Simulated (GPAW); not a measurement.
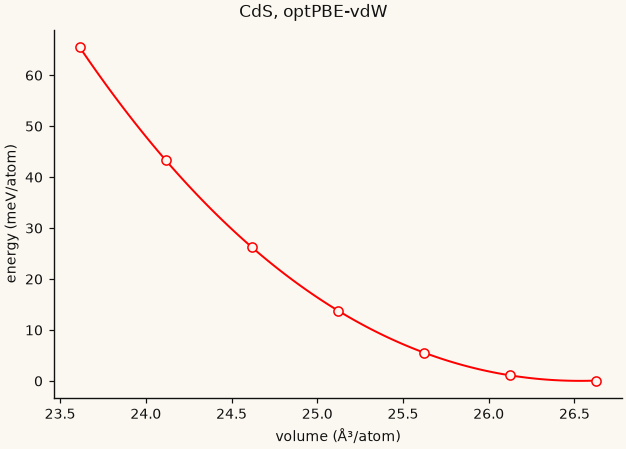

The figure shows the energy against volume for CdS, space group P6_3mc (No. 186).

The given structure:
```yaml
crystal:
  lattice:
    - [4.15000, 0.00000, 0.00000]
    - [-2.07500, 3.59401, 0.00000]
    - [0.00000, 0.00000, 6.73700]
  atoms:
    - { symbol: Cd, position: [0.66667, 0.33333, 0.50000] }
    - { symbol: Cd, position: [0.33333, 0.66667, 0.00000] }
    - { symbol: S, position: [0.66667, 0.33333, 0.87500] }
    - { symbol: S, position: [0.33333, 0.66667, 0.37500] }
```

Method: PAW DFT in plane waves, on a grid or in atomic orbitals, no spin polarisation; energies at scaled volumes of the given cell, shape and fractions fixed, counted from the fit's minimum, third-order Birch-Murnaghan fit (GPAW 26.7.0). Level: optPBE-vdW.

```
         setting                                 value
          k mesh                                 5×5×3
     occupations                           Fermi–Dirac
  smearing width                               0.05 eV
      potentials  GPAW PAW data sets (gpaw data 1.2.1)
     wave cutoff                                600 eV
program settings                              basis pw
```

This calculation gives: equilibrium volume 26.53 Å³/atom and bulk modulus 53.4 GPa.

Now the level changes from optPBE-vdW to C09-vdW. Predict the effect.

The equilibrium volume falls from 26.53 to 25.02 Å³/atom (−5.7 %) and the bulk modulus rises from 53.4 to 61.0 GPa (+14 %).

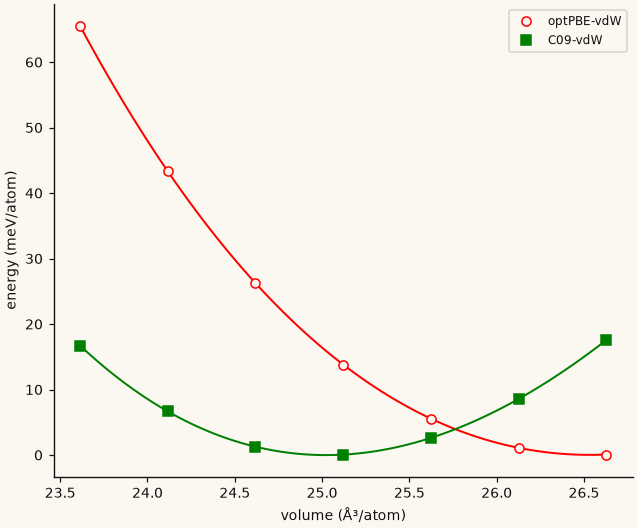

The two results together.

For optPBE-vdW, limits of the calculation: the fit and the printed pressures don't fully agree, or the minimum lies near the end of the range; shape and atomic fractions are frozen while scaling, which makes layered, chain and framework solids too stiff.

For C09-vdW, limits of the calculation: shape and atomic fractions are frozen while scaling, which makes layered, chain and framework solids too stiff.

V0 and the bulk modulus come from third-order Birch–Murnaghan fits.

Wall-clock times with 4 atoms in the input: C09-vdW equation of state, 98 s on one thread of Intel Xeon Platinum 8488C (Sapphire Rapids); optPBE-vdW equation of state, 4.7 min on one thread of Arm Neoverse N1. The times give a sense of scale, and aren't a controlled comparison. The hosts were shared with other jobs, which can slow a run.
